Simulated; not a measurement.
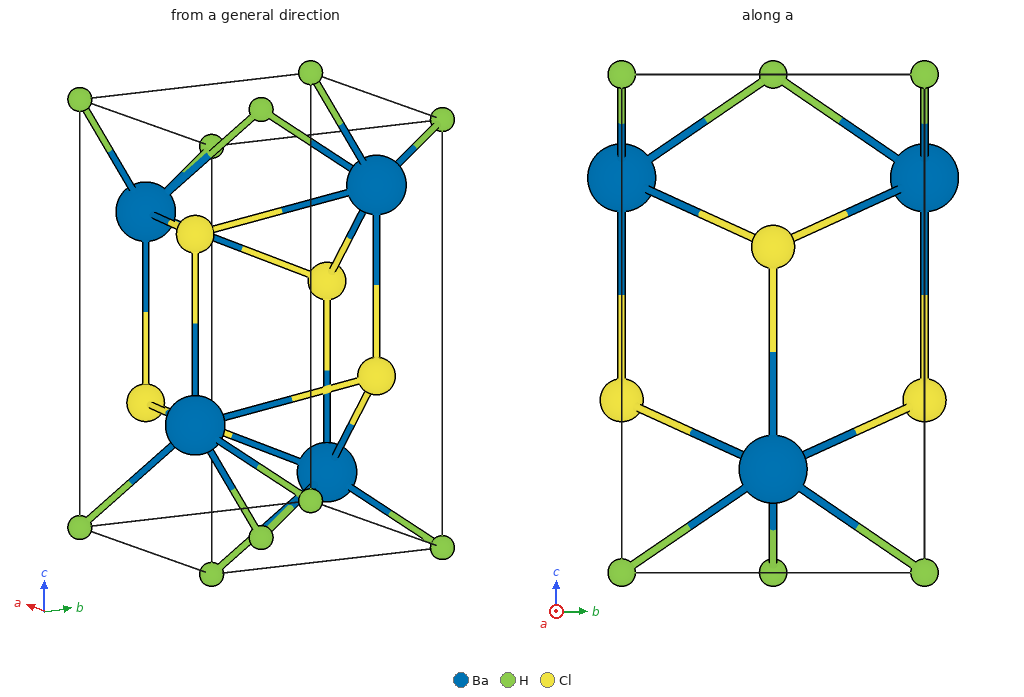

We look at a ball-and-stick model of the crystal from a general direction and along the a axis. One conventional unit cell is framed, with atoms on its boundary repeated.

The box has a = 4.40 Å, b = 4.40 Å, c = 7.24 Å, α = 90.00°, β = 90.00°, γ = 90.00°.

**Which compound is drawn?**

BaHCl. The cell holds 2 Ba, 2 H, 2 Cl, counting shared atoms by their share.

**Which of the 230 space groups is it?**

P4/nmm (No. 129), with Ba on 2c, H on 2a and Cl on 2c.

**Describe the connectivity.**

The bonds build a three-dimensional framework.

Starting structure: a structure as deposited in the Crystallography Open Database. Earlier steps of the study may have refined or changed the cell and positions. It was run through an electronic-structure code as a DFT input.

Cost: the run behind this (6 atoms in its input) needed 36 s (wall time) on one NVIDIA H100 GPU, with 2 threads of AMD EPYC 7R13 (Zen 3). The host was shared, and the program was a development build.
